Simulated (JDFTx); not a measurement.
**GaAs: 7 runs along one coordinate**

System: GaAs (F-43m, 2 atoms in the cell).
Method: Kohn-Sham DFT of a periodic cell, r2SCAN, SG15-PBE-1.2, no spin polarisation (JDFTx 1.7.0 (patched build)).

The 7 runs differ only in the geometry, by an even scaling of the cell at fixed fractional positions. The structure derives from an entry of the Crystallography Open Database.

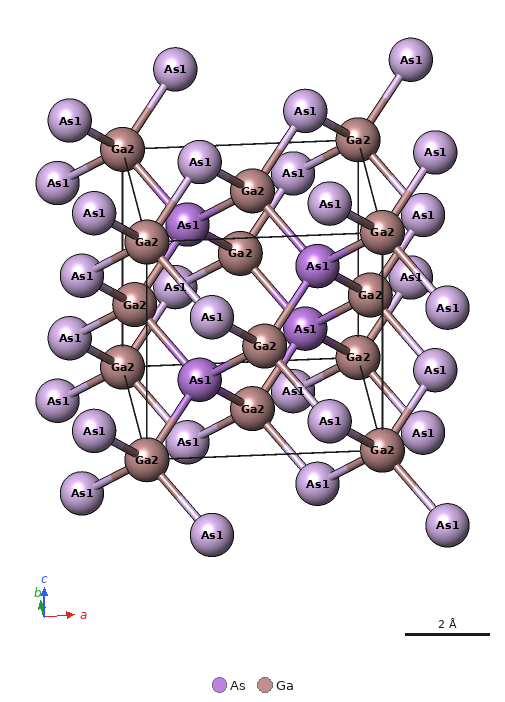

Figure 1. The structure of run 4 (ball-and-stick view of the cell 4 times as large as that of the calculation, set on its symmetry axes, seen at an oblique angle; neighbours outside the cell are drawn fainter; atoms are numbered from 1 in the order of the input).

### The input of run 4
```
include GaAs.lattice
coords-type Lattice
include GaAs.ionpos

ion-species pseudo/As.upf
ion-species pseudo/Ga.upf
elec-cutoff 40 320
elec-ex-corr mgga-x-r2scan mgga-c-r2scan
kpoint-folding 6 6 6
elec-smearing Fermi 0.0018374661
elec-n-bands 15
electronic-SCF nIterations 100 energyDiffThreshold 1e-09
electronic-minimize nIterations 30 energyDiffThreshold 1e-7
forces-output-coords Cartesian

dump-name run.$VAR
dump End Ecomponents EigStats BandEigs Kpoints Forces Stress
```

### File GaAs.lattice of run 4
```
lattice \
    0.0000000000     5.3419722954     5.3419722954 \
    5.3419722954     0.0000000000     5.3419722954 \
    5.3419722954     5.3419722954     0.0000000000
```

### File GaAs.ionpos of run 4
```
ion As     0.7500000000     0.7500000000     0.7500000000 1
ion Ga     0.0000000000     0.0000000000     0.0000000000 1
```

Command:
```bash
jdftx -c 1 -i GaAs.in -o GaAs.out
```

Lattice vectors (Å) and fractional positions of run 4:
```
   0.000000    2.826850    2.826850
   2.826850    0.000000    2.826850
   2.826850    2.826850    0.000000
As  0.750000  0.750000  0.750000
Ga  0.000000  0.000000  0.000000
```

Run 3 differs from it as follows:
```diff
-    0.0000000000     5.3419722954     5.3419722954 \
-    5.3419722954     0.0000000000     5.3419722954 \
-    5.3419722954     5.3419722954     0.0000000000
+    0.0000000000     5.3061190521     5.3061190521 \
+    5.3061190521     0.0000000000     5.3061190521 \
+    5.3061190521     5.3061190521     0.0000000000
```

### Results, with one run withheld

```csv
run,volume per atom (Å³),"free energy per atom, from the lowest run given (meV)",pressure (GPa),gap on the mesh (eV)
1,21.234,21.00,5.08,1.10
2,21.686,9.88,2.96,0.93
3,22.138,?,?,?
4,22.590,0.00,−0.19,0.59
5,23.041,1.26,−1.51,0.44
6,23.493,6.07,−2.68,0.28
7,23.945,13.95,−3.68,0.14
```

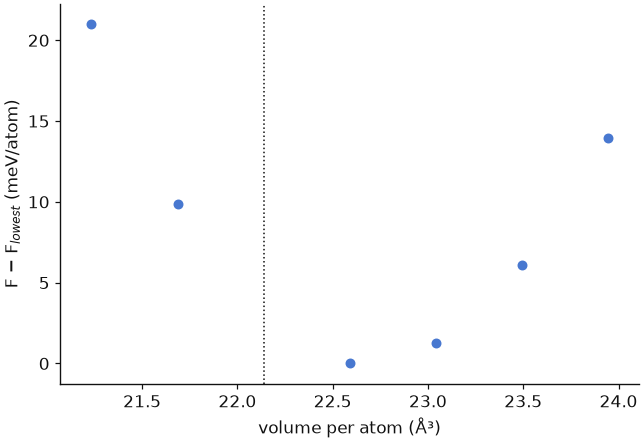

Figure 2. Free energy per atom of the runs given; the dotted line marks run 3.

Fit the runs given and predict run 3.

A cubic polynomial in V^(−2/3) (the Birch–Murnaghan form), fitted to the 6 runs given, misses them by at most 0.15 meV per atom. With x = V^(−2/3) − 0.12499 Å⁻², it reads F = 0.091316 + 262.69 x + 6.8888e+05 x² − 4.4431e+06 x³ (meV per atom). At run 3 it gives 2.89 meV per atom, and the run itself gives 2.78. The slope of the fit gives a pressure −dF/dV of 1.69 GPa there, and the run prints 1.28 GPa. The two needn't agree exactly: the fit is approximate, and the printed stress is taken on a finite basis. The fit has its minimum at 22.682 Å³ per atom, where V d²F/dV² gives 67.6 GPa: the bulk modulus at this level, since symmetry fixes the shape and the positions. The gap on the mesh goes, without turning, from 1.10 eV in run 1 to 0.14 eV in run 7; run 3 has 0.76 eV. These are gaps of this functional on this mesh, which can miss the band edges; they aren't the measured gap.

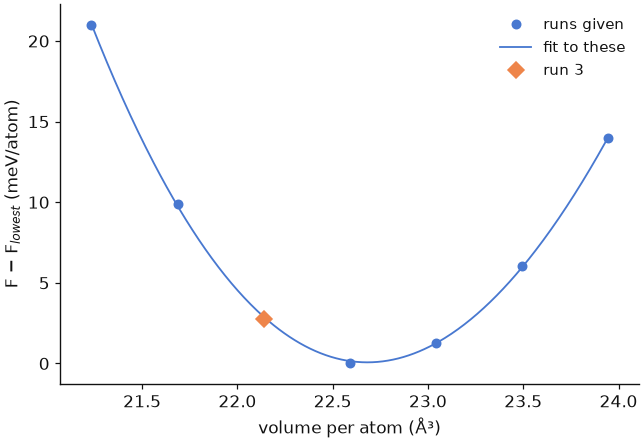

Figure 3. The fit and the withheld run.

### Some lines of the output (run 3)
```
[...]
unit cell volume = 298.786
     Etot =      -71.4204981265823022
        F =      -71.4204983868830539
	HOMO-LUMO gap: +0.027830
	Optical gap  : +0.027830 at state 0 ( [ +0.000000 +0.000000 +0.000000 ] spin 0 )
```

Notes: Points of doubt noted for this run: metagga forces on grid.

Cost: 7 timed runs behind this (r2SCAN equation of state; inputs of 2 atoms) took 5.4 to 14 min of wall time each (median 6.5 min), on one thread of Arm Neoverse V1. The hosts were shared with other jobs.
